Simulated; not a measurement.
## TiS$_{3}$: Wannier-function calculation (part 1 of 2)

- system: TiS$_{3}$ (P2₁/m, 8 atoms in the cell)
- method: maximally localised Wannier functions of PBE bands, plane waves, PAW, no spin polarisation

The structure derives from an entry of the Crystallography Open Database. The geometry comes from this level: r2scan-rvv10. It belongs to a series of runs on one base structure; here: anion s p. Figures and captions count atoms from 1; the log counts them from 0 in places.

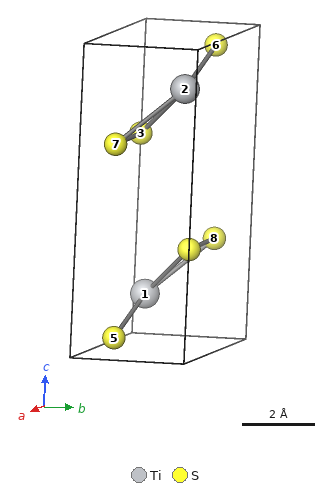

Figure 1. The structure (ball-and-stick view of the cell of the calculation, seen slightly off an axis; atoms are numbered from 1 in the order of the input). Near neighbours in the crystal (not all of them lie inside the picture): Ti has 8 S at 2.46 to 2.66 Å; S has 1 S at 2.04 Å and 2 Ti at 2.48 to 2.49 Å; S has 4 Ti at 2.46 to 2.66 Å.

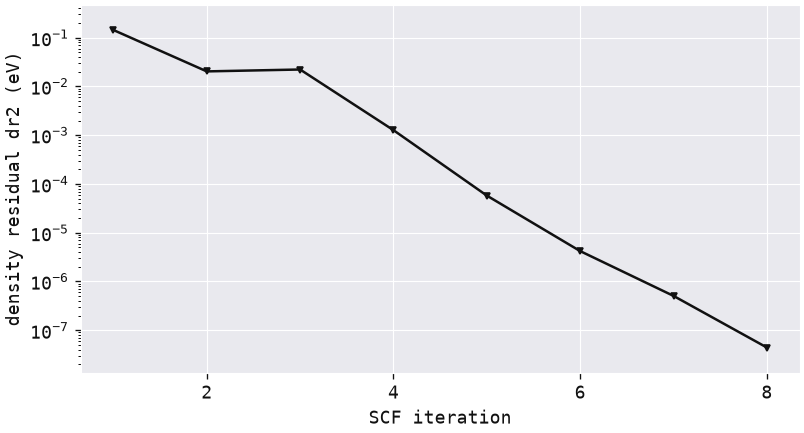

Figure 2. Convergence of the self-consistent field: density residual dr2 against the SCF iteration. The residual falls almost steadily, with no more than small rises.

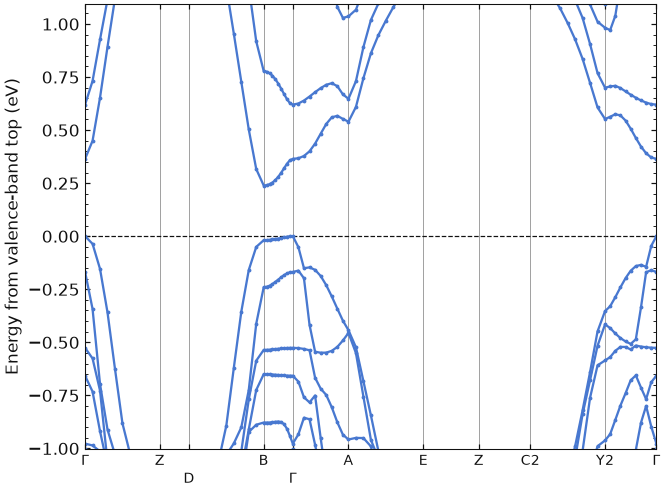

Figure 3. Band structure along Γ–Z–D–B–Γ–A–E–Z–C2–Y2–Γ, with energies from the valence-band top. There is a gap of 0.24 eV on this path, direct, at B.

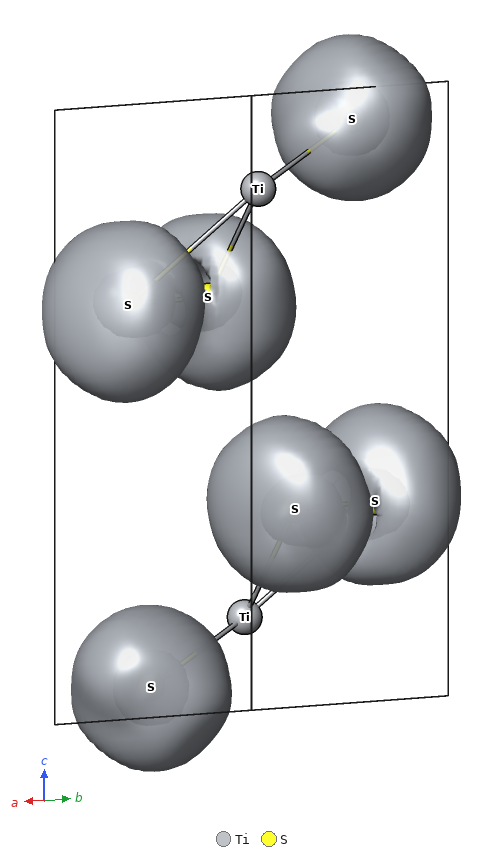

Figure 4. Isosurface of the ELF at 0.7 (grey), seen along [110]. Only the valence region is drawn (cores and ρ < 0.01 e/Å³ removed). Sticks mark near contacts. The outline is the cell set on symmetry axes. Values along some short contacts: S–S (2.04 Å): the ELF peaks at about 0.75 between the atoms, which marks a covalent bond. Ti–S (2.46 Å): the ELF is about 0.55 at the midpoint. The fields are those of the smooth PAW valence density.

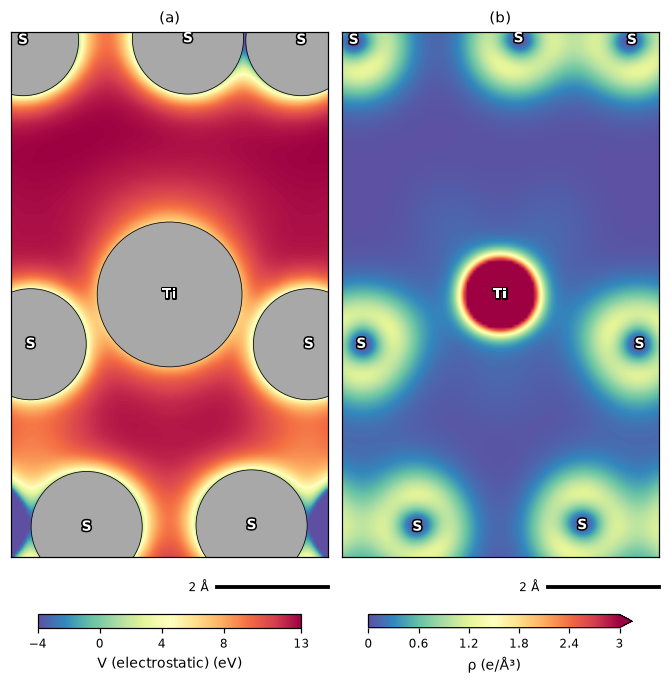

Figure 5. (a) electrostatic potential (local pseudopotential plus Hartree) felt by an electron; (b) valence electron density on the (010) plane of the conventional cell. Grey discs, where drawn, cover atomic cores. The plane passes through Ti and S nuclei. S–S (2.04 Å): ρ at the midpoint is about 1 e/Å³, a local maximum along the line. Ti–S (2.66 Å): ρ at the midpoint is about 0.31 e/Å³. Away from the nuclei the density in this plane falls to 0.01 e/Å³ at its lowest. Outside the cores the potential energy rises away from the atoms and is highest about 2.1 Å from the nearest atoms; outside the discs it spans about 17 eV, and its zero is arbitrary.

The input and output of the run follow.

### Input
```yaml
crystal:
  lattice:
    - [4.996446207, 0.0, 0.0081752599]
    - [0.0, 3.4030846355, 0.0]
    - [-1.1565839344, 0.0, 8.7403398006]
  atoms:
    - { symbol: Ti, position: [0.2845265691, 0.25, 0.1523847521] }
    - { symbol: Ti, position: [0.7154734309, 0.75, 0.8476152479] }
    - { symbol: S, position: [0.4706615177, 0.25, 0.6779756677] }
    - { symbol: S, position: [0.5293384823, 0.75, 0.3220243323] }
    - { symbol: S, position: [0.761857504, 0.25, 0.0500769738] }
    - { symbol: S, position: [0.238142496, 0.75, 0.9499230262] }
    - { symbol: S, position: [0.87725814, 0.25, 0.6746777084] }
    - { symbol: S, position: [0.12274186, 0.75, 0.3253222916] }
kpoints:
  mp_grid: { grid: [4, 6, 2] }
  band_path:
    path:
      - [0.0, 0.0, 0.0]
      - [4.623950467771e-35, 0.5, -8.55214518148e-18]
      - [3.133437487154e-20, 0.5, 0.5]
      - [3.133437487154e-20, -3.475510795243e-34, 0.5]
      - [0.0, 0.0, 0.0]
      - [-0.5, -2.519070672348e-19, 0.5]
      - [-0.5, 0.5, 0.5]
      - [4.623950467771e-35, 0.5, -8.55214518148e-18]
      - [-0.5, 0.5, -5.147087761564e-17]
      - [-0.5, -2.519070672348e-19, -5.147087761564e-17]
      - [0.0, 0.0, 0.0]
    npoints: 10
hamiltonian:
  xc: pbe
scf:
  occupations: { method: fixed }
  n_extra_bands: 6
output:
  forces: false
  stress: false
  eigenvalues: true
  wannier:
    kmesh: [2, 4, 2]
    projections: [{ species: S, l: s, shell: 3 }, { species: S, l: p, shell: 3 }]
    minimise: true
    write_hr: true
    conv_tol: 1.0e-08
    max_iter: 3000
  write_density: true
  write_potential: true
  elf: true
  volumetric_format: npy
```

### File wannier.win
```
! dft wannier90 interface
! projections by site (counted from 0) and shell: 2 3S, 3 3S, 4 3S, 5 3S, 6 3S, 7 3S, 2 3P, 3 3P, 4 3P, 5 3P, 6 3P, 7 3P
! states of the run's bands (counted from 1): 9-30, combinations of 31-44
! their least projectability: 0.5984
num_bands = 24
num_wann  = 24
num_iter  = 2000
conv_tol = 1e-8
conv_window = 5
guiding_centres = true
write_hr = true

begin unit_cell_cart
Ang
              4.996446207                      0.0             0.0081752599
                      0.0             3.4030846355                      0.0
            -1.1565839344                      0.0             8.7403398006
end unit_cell_cart

begin atoms_frac
Ti              0.2845265691                     0.25             0.1523847521
Ti              0.7154734309                     0.75             0.8476152479
S               0.4706615177                     0.25             0.6779756677
S               0.5293384823                     0.75             0.3220243323
S                0.761857504                     0.25             0.0500769738
S                0.238142496                     0.75             0.9499230262
S                 0.87725814                     0.25             0.6746777084
S                 0.12274186                     0.75             0.3253222916
end atoms_frac

mp_grid = 2 4 2
```

Launch command:
```bash
dft run input.yaml --threads 4 --pin off --max-ram 5529MiB --backend cpu --events-out ev --progress --plain --runs-dir out
```

### Output
```
scf.n_extra_bands = 6 over 30 filled bands (N_el = 60.0): the run solves 36 bands
Engine: dft, x86_64-unknown-linux-gnu
Pseudopotentials: kind: paw
Pseudopotential: Ti, paw, valence charge 12, recommended cutoff 420 eV (normal), Ti.paw
Pseudopotential: S, paw, valence charge 6, recommended cutoff 420 eV (normal), S.paw
Functional definition: PBE
  parameter kappa = 0.804
  parameter beta = 0.06672455060314922
  exchange = pbe_x(kappa = kappa, mu = beta*pi^2/3)
  correlation = pbe_c(beta = beta)
Crystal: 8 atoms, lattice volume = 148.647 Å³
Basis set: ecut = 420 eV, 2897 PW (Γ)
Bands: 36, of which v1, the nominal top of the filled ones, is band 30 counted from 1 (29 counted from 0)
Symmetry: 4 space group operations
Space group: P21/m (ITA 11), of the structure as read, at distance tolerance 5.3e-5 Å
k-points: 24 of 48
Non-local potential: Ti, projectors of the file, l = 0: 3, l = 1: 2, l = 2: 3, l = 3: 1
Non-local potential: S, projectors of the file, l = 0: 2, l = 1: 2, l = 2: 2
PAW form: soft (Blöchl's): semilocal exchange-correlation on the pseudo side does not see the compensation charge
PAW one-centre angular grid: Ti, 590 points (default); XC on 64 Gauss nodes
PAW one-centre angular grid: S, 110 points (default); XC on 64 Gauss nodes
Initial density: superposition of atomic densities (neutral atoms: chi_scale 0, normalization atom), corrected by the library's trained network
Initial wavefunctions: pseudopotential atomic-orbital guess
Functional: x = pbe(κ = 0.804, μ = 0.2195149727645171), c = pbe(β = 0.06672455060314922)
SCF iter   1: F=—  HF=-10419.492992 eV  |F-HF|=—  |Δ(HF+E_count)|=         —  Δρ=5.82e-3  dr2=1.44e-1  ethr=1.77e-3  ⟨swp⟩=5.0  Hψ=3187  notcnv=0  defer=83
preconditioner: auto → Resta (q_TF=auto, 2.345 Å⁻¹)  ε∞=8.1  [insulator: Δε(μ)=0.324 eV  Ē_g=7.559 eV  n_scr=34 (ndim 8)  ℏωp=20.2 eV  f_vac=0.006  ε∞_Penn≈8.1]
SCF iter   2: F=—  HF=-10419.477061 eV  |F-HF|=—  |Δ(HF+E_count)|=   1.59e-2  Δρ=3.19e-3  dr2=2.04e-2  ethr=2.39e-4  ⟨swp⟩=2.0  Hψ=1111  notcnv=0  defer=90
SCF iter   3: F=—  HF=-10419.478569 eV  |F-HF|=—  |Δ(HF+E_count)|=   1.51e-3  Δρ=2.86e-3  dr2=2.23e-2  ethr=3.40e-5  ⟨swp⟩=3.2  Hψ=1385  notcnv=0  defer=96
SCF iter   4: F=—  HF=-10419.476679 eV  |F-HF|=—  |Δ(HF+E_count)|=   1.89e-3  Δρ=9.05e-4  dr2=1.27e-3  ethr=3.40e-5  ⟨swp⟩=2.5  Hψ=1133  notcnv=0  defer=96
SCF iter   5: F=—  HF=-10419.476755 eV  |F-HF|=—  |Δ(HF+E_count)|=   7.60e-5  Δρ=1.75e-4  dr2=5.78e-5  ethr=2.11e-6  ⟨swp⟩=2.0  Hψ=1248  notcnv=0  defer=96
SCF iter   6: F=—  HF=-10419.476781 eV  |F-HF|=—  |Δ(HF+E_count)|=   2.60e-5  Δρ=4.61e-5  dr2=4.20e-6  ethr=9.63e-8  ⟨swp⟩=2.0  Hψ=1338  notcnv=0  defer=62
SCF iter   7: F=—  HF=-10419.476783 eV  |F-HF|=—  |Δ(HF+E_count)|=   2.72e-6  Δρ=1.38e-5  dr2=5.06e-7  ethr=6.99e-9  ⟨swp⟩=2.2  Hψ=1269  notcnv=0  defer=63
SCF iter   8: F=-10419.476784 eV  HF=-10419.476784 eV  |F-HF|=1.02e-9  |Δ(HF+E_count)|=   4.09e-7  Δρ=3.86e-6  dr2=4.42e-8  ethr=1.67e-10  ⟨swp⟩=9.7  Hψ=2953  notcnv=0
SCF 1 converged in 8 iterations: F = -10419.476784 eV  dr2 = 4.42e-8
  greatest PAW one-centre occupation: 0.999 electrons in one spin orbital (limit 2), on the Ti atom at site 1 (counted from 0), in its partial waves of l = 0
NSCF: frozen V_eff on 101 k-points
NSCF: frozen V_eff on 13 k-points
the Wannier pass solved 13 of the 16 points of its mesh, and has the states at the others by symmetry: states obtained by the crystal's operations at points that were solved too leave a residual of 1.84e-13 eV (read by the count's bands and the next), within 3.33e-5 eV
NSCF: frozen V_eff on 13 k-points
the Wannier pass solved 13 of the 16 points of its mesh, and has the states at the others by symmetry: states obtained by the crystal's operations at points that were solved too leave a residual of 3.29e-13 eV (read by the count's bands and the next), within 3.33e-5 eV
SCF converged after 8 iterations
Free energy (F): -10419.476784 eV
Harris-Foulkes:  -10419.476784 eV  (|F-HF|=1.02e-9)
Internal energy: -10419.476784 eV  (E = F + TS)
E sigma→0 (E₀):  -10419.476784 eV
Fermi energy:    7.921002 eV
--- Per-component energies (eV) ---
  E_band       = -409.177585
  E_kinetic    = 1188.424843
  E_local      = -3706.052948  (includes V_loc(G=0)·N_el)
  E_nonlocal   = 185.132829
  E_hartree    = 1532.022549
  E_xc         = -780.308843
  E_vxc        = -772.218845  (∫ρ·V_xc dr)
  E_paw        = -5695.102529  (= ΣΔE_a)
  E_vpaw       = -368.499602  (= ΣTr[D̂ρ^β])
  E_aug_tail   = 0.000253  (compensation charges beyond the density's cutoff)
  E_ewald      = -3143.592938
  E_smearing   = -0.000000  (= −TS)
  E_closure    = 0.000000  (closes the sum)
  Σ components = -10419.476784   (vs F -10419.476784, Δ=0.00e0)
--- Band table (eV; the first three rows and the last of 24) ---
```

Timing: the run behind this (8 atoms in its input) needed 5.6 s of wall time on 4 threads of Intel Xeon 6975P-C (Granite Rapids), with a peak memory of 0.61 GiB. The host was shared with other jobs. The program was a development build.
